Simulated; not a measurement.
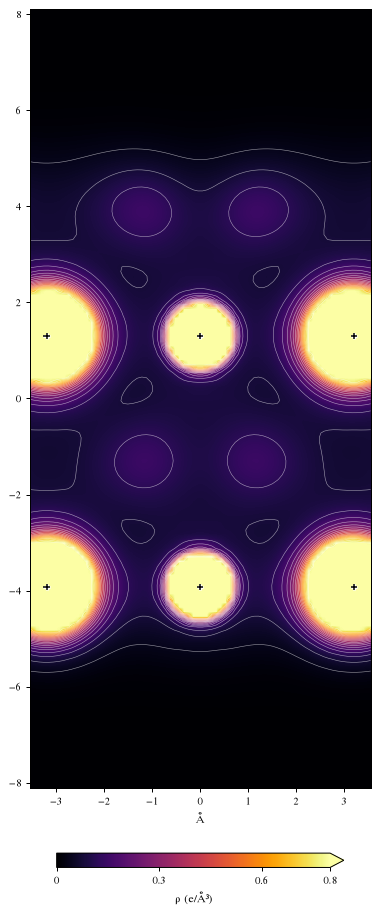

The valence electron density on a plane through atoms (crosses mark nuclei in the plane).

Computed with DFT PBE, scalar-relativistic, plane waves, PAW.

Candidates:
A. Al2Pt, a = 5.95 Å, b = 5.95 Å, c = 5.95 Å, α = 90.00°, β = 90.00°, γ = 90.00°. Space group Fm-3m.
B. NaTl (slab), a = 5.43 Å, b = 5.43 Å, c = 27.19 Å, α = 90.00°, β = 90.00°, γ = 120.00°. 
C. MgTl (slab), a = 3.69 Å, b = 5.22 Å, c = 22.84 Å, α = 90.00°, β = 90.00°, γ = 90.00°. 

**Which candidate gave the map?**

Candidate C: MgTl on the (110) plane of the calculation cell, a cut from vacuum to vacuum, which holds Mg and Tl. Mg–Tl (3.20 Å): ρ at the midpoint is about 0.14 e/Å³, with its minimum of 0.1 e/Å³ about 1.2 Å from Mg.

Cost: 3 timed runs behind this (inputs of 3 to 12 atoms) took 6.5 to 21 s of wall time each, on 2 to 4 threads of various AMD EPYC and Intel Xeon processors. The hosts were shared, and the program was a development build.
